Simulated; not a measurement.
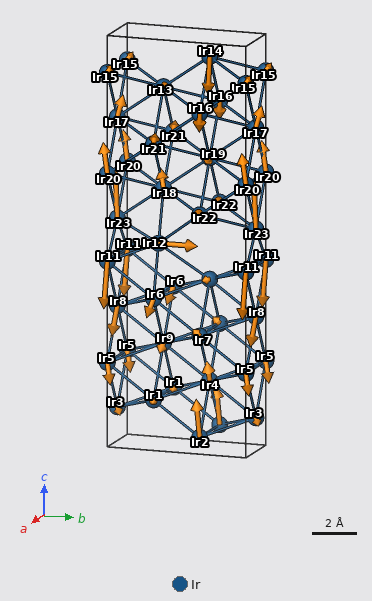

This is a relaxation of an interface cell of composition Ir. The starting structure is drawn; orange arrows show the displacements (the part carried along by the change of the cell is left out), 10 times their true length.

The picture is a ball-and-stick view of the cell of the calculation, seen slightly off an axis.

Case: symmetric tilt boundary Sigma 3 (2 1 1), mirror on the next plane, shift [0.5, 0].

Computed with DFT PBE, scalar-relativistic, plane waves, PAW.

The input:
```yaml
crystal:
  lattice:
    - [2.7369706249, 0.0, 0.0]
    - [0.0, 6.7041814719, 0.0]
    - [0.0, 0.0, 19.2622887244]
  atoms:
    - { symbol: Ir, position: [1.0, 0.3333333333, 0.1229711554] }
    - { symbol: Ir, position: [1.0, 0.6666666667, 0.0409356948] }
    - { symbol: Ir, position: [0.5, 0.0, 0.0819534251] }
    - { symbol: Ir, position: [0.5, 0.6666666667, 0.1639888857] }
    - { symbol: Ir, position: [0.0, 0.0, 0.205006616] }
    - { symbol: Ir, position: [1.0, 0.3333333333, 0.3690775371] }
    - { symbol: Ir, position: [1.0, 0.6666666667, 0.2870420765] }
    - { symbol: Ir, position: [0.5, 0.0, 0.3280598068] }
    - { symbol: Ir, position: [0.5, 0.3333333333, 0.2460243462] }
    - { symbol: Ir, position: [0.5, 0.6666666667, 0.4100952674] }
    - { symbol: Ir, position: [0.0, 0.0, 0.4511129976] }
    - { symbol: Ir, position: [0.75, 0.3333333333, 0.4961063817] }
    - { symbol: Ir, position: [0.5, 0.3333333333, 0.869241608] }
    - { symbol: Ir, position: [0.5, 0.6666666667, 0.9512770686] }
    - { symbol: Ir, position: [0.0, 0.0, 0.9102593383] }
    - { symbol: Ir, position: [1.0, 0.6666666667, 0.8282238777] }
    - { symbol: Ir, position: [0.5, 0.0, 0.7872061474] }
    - { symbol: Ir, position: [0.5, 0.3333333333, 0.6231352263] }
    - { symbol: Ir, position: [0.5, 0.6666666667, 0.7051706869] }
    - { symbol: Ir, position: [0.0, 0.0, 0.6641529566] }
    - { symbol: Ir, position: [0.0, 0.3333333333, 0.7461884172] }
    - { symbol: Ir, position: [1.0, 0.6666666667, 0.582117496] }
    - { symbol: Ir, position: [0.5, 0.0, 0.5410997657] }
basis:
  ecutwfc: 420
kpoints:
  mp_grid: { grid: [12, 6, 2] }
hamiltonian:
  xc: pbe
scf:
  occupations: { method: gaussian, width: 0.1 }
output:
  forces: true
  stress: true
  eigenvalues: true
  populations: true
  write_density: true
  write_potential: true
  elf: true
  volumetric_format: npy
relax:
  adjacent_minimum: "off"
  f_tol: 0.02
  max_steps: 60
  cell: { fix: [a, b, alpha, beta, gamma], stress_tol: 0.1 }
```

Launched with:
```bash
dft run input.yaml --threads 4 --pin off --max-ram 11264MiB --backend cpu --events-out ev --progress --plain --runs-dir out
```

Describe the change and its energy.

Answer. The largest moves relative to the cell, 0.23 Å, are those of Ir11 and Ir23. Ir23 goes along +c. The volume changes by +1.6 %, with a unchanged at 2.737 Å, b unchanged at 6.704 Å, c 19.262 → 19.567 Å (+1.6 %). Some distances before and after: Ir11–Ir23 2.208 → 2.613 Å, Ir11–Ir23 (another image) 2.208 → 2.590 Å, Ir2–Ir14 2.203 → 2.541 Å, Ir2–Ir14 (another image) 2.203 → 2.513 Å. Over 7 accepted moves (9 points after the start) the energy falls by 5.280 eV per cell of the calculation. The largest force component goes from 13 to 0.0017 eV/Å. The pressure goes from 9.04 to −3.29 GPa. The line search rejected the trial step at point 2 of the run, counted from 0. At 1 point the geometry stayed and the basis and grid were re-selected for the new cell (energy shift of 2.4 meV per cell of the calculation at most each time). The run took 24 min on 4 threads of Intel(R) Xeon(R) Platinum 8259CL CPU @ 2.50GHz (Skylake/Cascade Lake) (shared host), peak memory 4.1 GiB.
